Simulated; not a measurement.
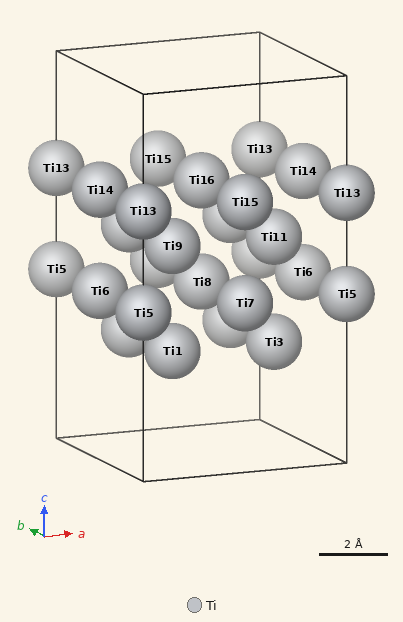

The structure as given in the input (spheres-only view of the cell of the calculation, with the vacuum cut short, seen slightly off an axis; atoms are numbered from 1 in the order of the input).

**Single-point calculation of Ti**

The run: single-point calculation of Ti (slab, 16 atoms in the cell). Method and program: DFT, PBE, plane waves, PAW, PAW set soft_1, no spin polarisation.

The structure derives from an entry of the Crystallography Open Database. Figures and captions count atoms from 1; the log counts them from 0 in places.

The input
```yaml
crystal:
  lattice:
    - [6.5106718524, 0.0, 0.0]
    - [0.0, 6.5106718524, 0.0]
    - [0.0, 0.0, 20.1793683656]
  atoms:
    - { symbol: Ti, position: [0.25, 0.25, 0.1982222599] }
    - { symbol: Ti, position: [0.25, 0.75, 0.1982222599] }
    - { symbol: Ti, position: [0.75, 0.25, 0.1982222599] }
    - { symbol: Ti, position: [0.75, 0.75, 0.1982222599] }
    - { symbol: Ti, position: [0.0, 0.0, 0.2788822654] }
    - { symbol: Ti, position: [0.0, 0.5, 0.2788822654] }
    - { symbol: Ti, position: [0.5, 0.0, 0.2788822654] }
    - { symbol: Ti, position: [0.5, 0.5, 0.2788822654] }
    - { symbol: Ti, position: [0.25, 0.25, 0.3551865505] }
    - { symbol: Ti, position: [0.25, 0.75, 0.3551865505] }
    - { symbol: Ti, position: [0.75, 0.25, 0.3551865505] }
    - { symbol: Ti, position: [0.75, 0.75, 0.3551865505] }
    - { symbol: Ti, position: [0.0, 0.0, 0.4301110029] }
    - { symbol: Ti, position: [0.0, 0.5, 0.4301110029] }
    - { symbol: Ti, position: [0.5, 0.0, 0.4301110029] }
    - { symbol: Ti, position: [0.5, 0.5, 0.4301110029] }
basis:
  ecutwfc: 420
kpoints:
  mp_grid: { grid: [4, 4, 1], shift: [0.5, 0.5, 0.0] }
hamiltonian:
  xc: pbe
  pseudopotentials: { kind: paw, paw: { folder: soft_1 } }
scf:
  occupations: { method: gaussian, width: 0.1 }
  mixing: { algorithm: broyden, beta: 0.2, ndim: 2 }
output:
  forces: true
  eigenvalues: true
efield:
  axis: 3
  dipole_correction: true
  ramp_width: 0.04
```

Machine: 4 threads of Intel Xeon @ 2.50GHz (Skylake/Cascade Lake), 32 GiB of memory available, shared host.

Launch command:
```bash
dft run input.yaml --threads 4 --pin off --max-ram 12288MiB --backend cpu --events-out ev --progress --plain --runs-dir out
```

Output
```
Engine: dft, x86_64-unknown-linux-gnu
Pseudopotentials: kind: paw
Pseudopotential: Ti, paw, valence charge 12, recommended cutoff 420 eV (normal), [file]
Functional definition: PBE
  parameter kappa = 0.804
  parameter beta = 0.06672455060314922
  exchange = pbe_x(kappa = kappa, mu = beta*pi^2/3)
  correlation = pbe_c(beta = beta)
Crystal: 16 atoms, lattice volume = 855.380 Å³
Basis set: ecut = 420 eV, 16687 PW (Γ), exchange–correlation on 90×90×270 points (8 copies of the dense FFT grid, shifted against one another)
Bands: 116, of which v1, the nominal top of the filled ones, is band 96 counted from 1 (95 counted from 0)
Symmetry: 32 space group operations
Space group: P4mm (ITA 99), of the structure as read, at distance tolerance 9.5e-5 Å
k-points: 3 of 16
Non-local potential: Ti, projectors of the file, l = 0: 3, l = 1: 2, l = 2: 3, l = 3: 1
PAW form: soft (Blöchl's): semilocal exchange-correlation on the pseudo side does not see the compensation charge
PAW one-centre angular grid: Ti, 590 points (default); XC on 64 Gauss nodes
Initial density: superposition of atomic densities (neutral atoms: chi_scale 0, normalization atom)
Initial wavefunctions: pseudopotential atomic-orbital guess
Functional: x = pbe(κ = 0.804, μ = 0.2195149727645171), c = pbe(β = 0.06672455060314922)
SCF iter   1: F=—  HF=-40009.431656 eV  |F-HF|=—  |Δ(HF+E_count)|=         —  Δρ=7.01e-2  dr2=2.89e2  ethr=3.10e-3  p=0.000 e·Å  D=4.58e-8 V/Å  ΔV_dip=-0.00 eV  dr2_dipole=2.47e0  V_vac-E_F(+/−)=8.19/8.19 eV  ⟨swp⟩=9.3  Hψ=1604  notcnv=0
efield: sawtooth ramp at fractional position 0.7942 (placed from the atoms, in the widest stretch of the axis that holds none; the zero of the levels goes with the place), width 0.0400; the density the first Hamiltonian is built on has a dipole p = 0.000 e·Å; the dipole correction subtracts the counter field D = 4.58e-8 V/Å, which shifts the + side's vacuum level by -0.00 eV against the − side's; the planar-averaged density in the ramp window peaks in size at 9.6e-8 e/Å³
preconditioner: auto → LDOS  [metal: Δε(μ)=0.062 eV  Ē_g=2.905 eV  σ=0.100 eV  W_gap=0.34  n_scr=128 (ndim 2)  ℏωp=10.2 eV  f_vac=0.554  D(μ)=23.41/eV (n_scr^D=162)  β=0.2 kept]
SCF iter   2: F=—  HF=-39996.618785 eV  |F-HF|=—  |Δ(HF+E_count)|=    1.28e1  Δρ=5.02e-2  dr2=1.54e2  ethr=3.10e-3  p=-0.076 e·Å  D=-1.60e-2 V/Å  ΔV_dip=0.32 eV  dr2_dipole=6.60e-1  V_vac-E_F(+/−)=6.84/6.52 eV  ⟨swp⟩=4.3  Hψ=623  notcnv=0  defer=30  κ⁻¹=1.0e0(r=1)
SCF iter   3: F=—  HF=-39985.968721 eV  |F-HF|=—  |Δ(HF+E_count)|=    1.07e1  Δρ=3.44e-2  dr2=5.77e1  ethr=3.10e-3  p=-0.243 e·Å  D=-5.13e-2 V/Å  ΔV_dip=1.04 eV  dr2_dipole=1.16e1  V_vac-E_F(+/−)=3.12/2.09 eV  ⟨swp⟩=7.3  Hψ=1460  notcnv=0  defer=25  κ⁻¹=1.9e-3(r=2)
SCF iter   4: F=—  HF=-39984.548590 eV  |F-HF|=—  |Δ(HF+E_count)|=    1.42e0  Δρ=1.57e-2  dr2=6.48e0  ethr=3.10e-3  p=-0.191 e·Å  D=-4.03e-2 V/Å  ΔV_dip=0.81 eV  dr2_dipole=2.65e0  V_vac-E_F(+/−)=3.97/3.15 eV  ⟨swp⟩=5.7  Hψ=608  notcnv=0  defer=14  κ⁻¹=1.8e-3(r=2)
SCF iter   5: F=—  HF=-39984.925748 eV  |F-HF|=—  |Δ(HF+E_count)|=   3.77e-1  Δρ=1.85e-2  dr2=1.59e1  ethr=3.10e-3  p=-0.158 e·Å  D=-3.35e-2 V/Å  ΔV_dip=0.68 eV  dr2_dipole=3.78e0  V_vac-E_F(+/−)=3.59/2.92 eV  ⟨swp⟩=2.0  Hψ=429  notcnv=0  defer=13  κ⁻¹=1.6e-2(r=2)
SCF iter   6: F=—  HF=-39984.806521 eV  |F-HF|=—  |Δ(HF+E_count)|=   1.19e-1  Δρ=5.98e-3  dr2=1.46e0  ethr=3.10e-3  p=-0.013 e·Å  D=-2.83e-3 V/Å  ΔV_dip=0.06 eV  dr2_dipole=3.84e-1  V_vac-E_F(+/−)=3.88/3.83 eV  ⟨swp⟩=6.3  Hψ=604  notcnv=0  defer=14  κ⁻¹=1.0e-1(r=2)
SCF iter   7: F=—  HF=-39984.741029 eV  |F-HF|=—  |Δ(HF+E_count)|=   6.55e-2  Δρ=4.09e-3  dr2=2.40e-1  ethr=7.59e-4  p=-0.069 e·Å  D=-1.46e-2 V/Å  ΔV_dip=0.30 eV  dr2_dipole=7.18e-4  V_vac-E_F(+/−)=3.90/3.61 eV  ⟨swp⟩=4.0  Hψ=432  notcnv=0  defer=10  κ⁻¹=3.0e-2(r=2)
SCF iter   8: F=—  HF=-39984.744768 eV  |F-HF|=—  |Δ(HF+E_count)|=   3.74e-3  Δρ=3.24e-3  dr2=1.72e-1  ethr=1.25e-4  p=-0.060 e·Å  D=-1.28e-2 V/Å  ΔV_dip=0.26 eV  dr2_dipole=7.17e-4  V_vac-E_F(+/−)=3.82/3.56 eV  ⟨swp⟩=2.0  Hψ=455  notcnv=0  defer=10  κ⁻¹=7.2e-3(r=2)
SCF iter   9: F=—  HF=-39984.754020 eV  |F-HF|=—  |Δ(HF+E_count)|=   9.25e-3  Δρ=1.44e-3  dr2=3.60e-2  ethr=8.96e-5  p=-0.030 e·Å  D=-6.39e-3 V/Å  ΔV_dip=0.13 eV  dr2_dipole=9.06e-7  V_vac-E_F(+/−)=3.56/3.44 eV  ⟨swp⟩=2.0  Hψ=453  notcnv=0  defer=10  κ⁻¹=1.3e-1(r=2)
SCF iter  10: F=—  HF=-39984.755809 eV  |F-HF|=—  |Δ(HF+E_count)|=   1.79e-3  Δρ=8.20e-4  dr2=1.84e-2  ethr=1.88e-5  p=-0.011 e·Å  D=-2.43e-3 V/Å  ΔV_dip=0.05 eV  dr2_dipole=4.36e-5  V_vac-E_F(+/−)=3.39/3.34 eV  ⟨swp⟩=2.7  Hψ=431  notcnv=0  defer=10  κ⁻¹=5.7e-3(r=2)
SCF iter  11: F=—  HF=-39984.756512 eV  |F-HF|=—  |Δ(HF+E_count)|=   7.04e-4  Δρ=4.67e-4  dr2=5.23e-3  ethr=9.57e-6  p=-0.014 e·Å  D=-3.06e-3 V/Å  ΔV_dip=0.06 eV  dr2_dipole=7.95e-4  V_vac-E_F(+/−)=3.38/3.32 eV  ⟨swp⟩=2.0  Hψ=422  notcnv=0  defer=10  κ⁻¹=2.6e-1(r=2)
SCF iter  12: F=—  HF=-39984.756088 eV  |F-HF|=—  |Δ(HF+E_count)|=   4.25e-4  Δρ=2.87e-4  dr2=2.16e-3  ethr=2.72e-6  p=-0.009 e·Å  D=-1.81e-3 V/Å  ΔV_dip=0.04 eV  dr2_dipole=6.10e-4  V_vac-E_F(+/−)=3.33/3.29 eV  ⟨swp⟩=2.0  Hψ=453  notcnv=0  defer=10  κ⁻¹=9.3e-2(r=2)
SCF iter  13: F=—  HF=-39984.755935 eV  |F-HF|=—  |Δ(HF+E_count)|=   1.52e-4  Δρ=2.57e-4  dr2=1.15e-3  ethr=1.12e-6  p=-0.005 e·Å  D=-1.02e-3 V/Å  ΔV_dip=0.02 eV  dr2_dipole=3.13e-4  V_vac-E_F(+/−)=3.30/3.28 eV  ⟨swp⟩=2.0  Hψ=378  notcnv=0  defer=10  κ⁻¹=4.2e-2(r=2)
SCF iter  14: F=—  HF=-39984.756311 eV  |F-HF|=—  |Δ(HF+E_count)|=   3.76e-4  Δρ=8.77e-5  dr2=4.89e-5  ethr=6.00e-7  p=-0.002 e·Å  D=-3.25e-4 V/Å  ΔV_dip=0.01 eV  dr2_dipole=1.67e-7  V_vac-E_F(+/−)=3.27/3.27 eV  ⟨swp⟩=2.0  Hψ=431  notcnv=0  defer=10  κ⁻¹=1.9e-1(r=2)
SCF iter  15: F=—  HF=-39984.756305 eV  |F-HF|=—  |Δ(HF+E_count)|=   5.93e-6  Δρ=5.76e-5  dr2=2.98e-5  ethr=2.55e-8  p=-0.002 e·Å  D=-3.80e-4 V/Å  ΔV_dip=0.01 eV  dr2_dipole=2.24e-10  V_vac-E_F(+/−)=3.28/3.27 eV  ⟨swp⟩=2.7  Hψ=468  notcnv=0  defer=10  κ⁻¹=7.3e-3(r=2)
SCF iter  16: F=—  HF=-39984.756326 eV  |F-HF|=—  |Δ(HF+E_count)|=   2.05e-5  Δρ=3.54e-5  dr2=1.71e-5  ethr=1.55e-8  p=-0.002 e·Å  D=-3.57e-4 V/Å  ΔV_dip=0.01 eV  dr2_dipole=8.33e-10  V_vac-E_F(+/−)=3.28/3.27 eV  ⟨swp⟩=2.0  Hψ=345  notcnv=0  defer=10  κ⁻¹=1.3e-1(r=2)
SCF iter  17: F=—  HF=-39984.756337 eV  |F-HF|=—  |Δ(HF+E_count)|=   1.09e-5  Δρ=1.52e-5  dr2=4.21e-6  ethr=8.92e-9  p=-0.001 e·Å  D=-2.44e-4 V/Å  ΔV_dip=0.00 eV  dr2_dipole=2.04e-9  V_vac-E_F(+/−)=3.27/3.27 eV  ⟨swp⟩=2.0  Hψ=432  notcnv=0  defer=10  κ⁻¹=1.2e-1(r=2)
SCF iter  18: F=—  HF=-39984.756338 eV  |F-HF|=—  |Δ(HF+E_count)|=   1.76e-6  Δρ=1.10e-5  dr2=1.39e-6  ethr=2.19e-9  p=-0.001 e·Å  D=-1.48e-4 V/Å  ΔV_dip=0.00 eV  dr2_dipole=3.89e-8  V_vac-E_F(+/−)=3.27/3.27 eV  ⟨swp⟩=3.0  Hψ=452  notcnv=0  defer=10  κ⁻¹=1.6e-1(r=2)
SCF iter  19: F=—  HF=-39984.756339 eV  |F-HF|=—  |Δ(HF+E_count)|=   3.26e-7  Δρ=9.28e-6  dr2=9.38e-7  ethr=7.24e-10  p=-0.001 e·Å  D=-1.47e-4 V/Å  ΔV_dip=0.00 eV  dr2_dipole=1.76e-8  V_vac-E_F(+/−)=3.27/3.27 eV  ⟨swp⟩=1.7  Hψ=350  notcnv=0  defer=10  κ⁻¹=1.9e-2(r=2)
SCF iter  20: F=—  HF=-39984.756340 eV  |F-HF|=—  |Δ(HF+E_count)|=   1.17e-6  Δρ=4.59e-6  dr2=1.44e-7  ethr=4.88e-10  p=-0.001 e·Å  D=-1.25e-4 V/Å  ΔV_dip=0.00 eV  dr2_dipole=1.08e-8  V_vac-E_F(+/−)=3.27/3.27 eV  ⟨swp⟩=2.0  Hψ=460  notcnv=0  defer=10  κ⁻¹=1.9e-2(r=2)
SCF iter  21: F=—  HF=-39984.756340 eV  |F-HF|=—  |Δ(HF+E_count)|=   1.47e-7  Δρ=3.85e-6  dr2=1.05e-7  ethr=5.21e-11  p=-0.001 e·Å  D=-1.27e-4 V/Å  ΔV_dip=0.00 eV  dr2_dipole=1.10e-8  V_vac-E_F(+/−)=3.27/3.27 eV  ⟨swp⟩=21.0  Hψ=1655  notcnv=0  κ⁻¹=6.7e-3(r=2)
SCF iter  22: F=-39984.756340 eV  HF=-39984.756340 eV  |F-HF|=3.18e-8  |Δ(HF+E_count)|=   3.35e-7  Δρ=1.49e-6  dr2=3.46e-8  ethr=5.21e-11  p=-0.001 e·Å  D=-1.31e-4 V/Å  ΔV_dip=0.00 eV  dr2_dipole=4.82e-9  V_vac-E_F(+/−)=3.27/3.27 eV  ⟨swp⟩=5.0  Hψ=1022  notcnv=0
SCF 1 converged in 22 iterations: F = -39984.756340 eV  dr2 = 3.46e-8
  greatest PAW one-centre occupation: 0.999 electrons in one spin orbital (limit 2), on the Ti atom at site 3 (counted from 0), in its partial waves of l = 0
```

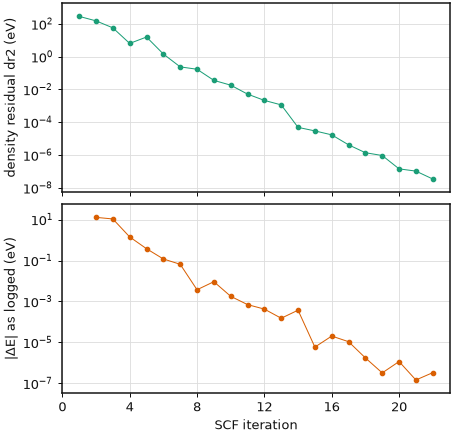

Convergence of the self-consistent field: density residual dr2 and size of the energy change against the SCF iteration. The residual comes down, with one marked jump up, by a factor of about 2.5, at step 5.

```
SCF converged after 22 iterations
Stability not checked: this state was not tested for a lower state beside it, because the mixer in use, unlike msr1, does not test its closes by its own steps (another_mixer; see scf.mixing.algorithm and scf.lower_state_search)
Free energy (F): -39984.756340 eV
Harris-Foulkes:  -39984.756340 eV  (|F-HF|=3.18e-8)
Internal energy: -39984.606711 eV  (E = F + TS)
E sigma→0 (E₀):  -39984.681526 eV
Entropy (-TS):   -0.149629 eV (-9.352 meV/atom)
Fermi energy:    2.161733 eV
Dipole field:    D = -0.000085 V/Å  (p = -0.000404 e·Å, saw-weighted, corrected)
Work function:   Φ+ = 3.2688 eV   Φ− = 3.2671 eV
Levels:          The Fermi level and band energies are counted from a zero that moves with the ramp; work functions are not
--- Per-component energies (eV) ---
  E_band       = -4633.646716
  E_kinetic    = 4485.911864
  E_local      = -141885.679202  (includes V_loc(G=0)·N_el)
  E_nonlocal   = 975.662854
  E_hartree    = 68443.060389
  E_xc         = -1844.608413
  E_vxc        = -2308.288864  (∫ρ·V_xc dr)
  E_paw        = -16677.904328  (= ΣΔE_a)
  E_vpaw       = -2787.314747  (= ΣTr[D̂ρ^β])
  E_aug_tail   = -0.001218  (compensation charges beyond the density's cutoff)
  E_efield     = 0.000000  (sawtooth field / dipole correction)
  E_vefield    = 0.000475  (∫n·V_field dr)
  E_ewald      = 46518.951342
  E_smearing   = -0.149629  (= −TS)
  E_closure    = 0.000000  (closes the sum)
  Σ components = -39984.756340   (vs F -39984.756340, Δ=0.00e0)
--- Forces (eV/Å), atoms counted from 1 ---
  atom   1  Ti     0.00000000    -0.00000000     0.54198815
  atom   2  Ti     0.00000000    -0.00000000     0.54198815
  atom   3  Ti     0.00000000    -0.00000000     0.54198815
  atom   4  Ti     0.00000000    -0.00000000     0.54198815
  atom   5  Ti    -0.00000000    -0.00000000    -0.52819143
  atom   6  Ti    -0.00000000    -0.00000000    -0.52819143
  atom   7  Ti    -0.00000000    -0.00000000    -0.52819143
  atom   8  Ti    -0.00000000    -0.00000000    -0.52819143
  atom   9  Ti     0.00000000    -0.00000000     0.01176320
  atom  10  Ti     0.00000000     0.00000000     0.01176320
  atom  11  Ti     0.00000000     0.00000000     0.01176320
  atom  12  Ti     0.00000000     0.00000000     0.01176320
  atom  13  Ti    -0.00000000     0.00000000    -0.02557412
  atom  14  Ti    -0.00000000     0.00000000    -0.02557412
  atom  15  Ti    -0.00000000     0.00000000    -0.02557412
  atom  16  Ti    -0.00000000     0.00000000    -0.02557412
  max |Σ_I F_I| component: 5.68e-5 eV/Å
--- Band table (eV) ---
  k-point 0: bands = ["-54.8638", "-54.8509", "-54.8509", "-54.8416", "-54.7391", "-54.7232", "-54.7232", "-54.7136", "-54.1373", "-54.1012", "-54.1012", "-54.0899", "-53.9939", "-53.9939", "-53.9857", "-53.9660", "-31.2396", "-31.2396", "-31.2283", "-31.1967", "-31.1745", "-31.1745", "-31.1603", "-31.1548", "-31.1255", "-31.1255", "-31.1058", "-31.0877", "-31.0713", "-31.0709", "-31.0709", "-31.0536", "-31.0420", "-31.0412", "-31.0151", "-31.0151", "-30.9428", "-30.9414", "-30.9032", "-30.9032", "-30.5370", "-30.5289", "-30.5289", "-30.5217", "-30.5000", "-30.4982", "-30.4982", "-30.4006", "-30.3964", "-30.3875", "-30.3192", "-30.3192", "-30.3088", "-30.2098", "-30.2004", "-30.2004", "-30.1469", "-30.1469", "-30.1415", "-30.1415", "-30.1249", "-30.1198", "-30.1010", "-30.0902", "-2.9626", "-1.4266", "-0.5760", "-0.5760", "-0.0710", "-0.0710", "0.1059", "0.2169", "0.3043", "0.3417", "0.3417", "0.3475", "0.3826", "0.4487", "0.4487", "1.3047", "1.3052", "1.3462", "1.4475", "1.4848", "1.5524", "1.5524", "1.8226", "1.8740", "1.9095", "1.9095", "1.9114", "1.9554", "1.9554", "1.9685", "1.9685", "1.9855", "2.3854", "2.4495", "2.4495", "2.4640", "2.5550", "2.5550", "2.7281", "2.9188", "2.9654", "2.9654", "3.0038", "3.0038", "3.0451", "3.1573", "3.2153", "3.2547", "3.2547", "3.3535", "3.5234", "3.6116"]
  k-point 1: bands = ["-54.8600", "-54.8546", "-54.8482", "-54.8443", "-54.7345", "-54.7279", "-54.7204", "-54.7164", "-54.1282", "-54.1136", "-54.0979", "-54.0932", "-53.9915", "-53.9881", "-53.9839", "-53.9727", "-31.2356", "-31.2309", "-31.2277", "-31.2108", "-31.1642", "-31.1576", "-31.1402", "-31.1187", "-31.1149", "-31.1148", "-31.1125", "-31.1025", "-31.0791", "-31.0681", "-31.0667", "-31.0562", "-31.0358", "-31.0340", "-31.0226", "-31.0130", "-30.9828", "-30.9503", "-30.9309", "-30.9149", "-30.5478", "-30.5404", "-30.5153", "-30.5073", "-30.5054", "-30.4923", "-30.4855", "-30.4479", "-30.3820", "-30.3688", "-30.3521", "-30.3406", "-30.2672", "-30.2240", "-30.1790", "-30.1700", "-30.1506", "-30.1426", "-30.1338", "-30.1309", "-30.1307", "-30.1300", "-30.1210", "-30.1048", "-2.4643", "-1.5770", "-1.0214", "-0.4097", "-0.2437", "0.0963", "0.3005", "0.3401", "0.3616", "0.4766", "0.5575", "0.5908", "0.6724", "0.7075", "0.7420", "1.0950", "1.1168", "1.2272", "1.3723", "1.4192", "1.4340", "1.4841", "1.6851", "1.7338", "1.7806", "1.7878", "1.7917", "1.8880", "2.0125", "2.0295", "2.1482", "2.1703", "2.1901", "2.3213", "2.3774", "2.3848", "2.4205", "2.5089", "2.5764", "2.6478", "2.9289", "2.9306", "3.0260", "3.0408", "3.0512", "3.0844", "3.1536", "3.1699", "3.1833", "3.2234", "3.2567", "3.3190"]
  k-point 2: bands = ["-54.8565", "-54.8516", "-54.8516", "-54.8473", "-54.7304", "-54.7245", "-54.7245", "-54.7198", "-54.1203", "-54.1079", "-54.1079", "-54.0995", "-53.9866", "-53.9849", "-53.9849", "-53.9772", "-31.2287", "-31.2275", "-31.2275", "-31.2172", "-31.1308", "-31.1308", "-31.1248", "-31.1188", "-31.1134", "-31.1114", "-31.1114", "-31.1012", "-31.0759", "-31.0691", "-31.0628", "-31.0628", "-31.0333", "-31.0310", "-31.0310", "-31.0108", "-30.9800", "-30.9682", "-30.9601", "-30.9601", "-30.5457", "-30.5223", "-30.5223", "-30.5016", "-30.4865", "-30.4785", "-30.4785", "-30.4346", "-30.4121", "-30.3843", "-30.3765", "-30.3765", "-30.2389", "-30.2047", "-30.2047", "-30.1802", "-30.1512", "-30.1458", "-30.1458", "-30.1411", "-30.1133", "-30.1133", "-30.1117", "-30.0995", "-1.9922", "-1.1663", "-1.1663", "-0.5939", "-0.5144", "0.0472", "0.0472", "0.6371", "0.7334", "0.7738", "0.7832", "0.7832", "0.8464", "0.9383", "0.9698", "0.9698", "1.1209", "1.1209", "1.3163", "1.4014", "1.4094", "1.4735", "1.5332", "1.6593", "1.6593", "1.7217", "1.7217", "1.7941", "1.9240", "2.0016", "2.0458", "2.0458", "2.1103", "2.2020", "2.2324", "2.2324", "2.2942", "2.2942", "2.3007", "2.8170", "2.8237", "2.8540", "2.8540", "2.9047", "2.9485", "2.9543", "2.9543", "3.0204", "3.0204", "3.0716", "3.0776", "3.0807"]
```

Results in brief

- outcome: converged
- electrons treated: 192
- free energy: −39984.7563 eV
- Fermi energy: 2.162 eV
- gap on the k-point mesh: none (metallic)
- largest force (length of the vector): 0.542 eV/Å
- wall time: 16 s (CPU time 62 s)
- peak memory: 1.7 GiB

Notes

Settings chosen away from the usual ones: scf.mixing.algorithm set to broyden; scf.mixing.beta set to 0.2; scf.mixing.ndim set to 2; kpoints.mp_grid.shift set to [0.5, 0.5, 0.0]. These settings are looser than, or depart from, a standard set-up, so the numbers are not reference values for this system.
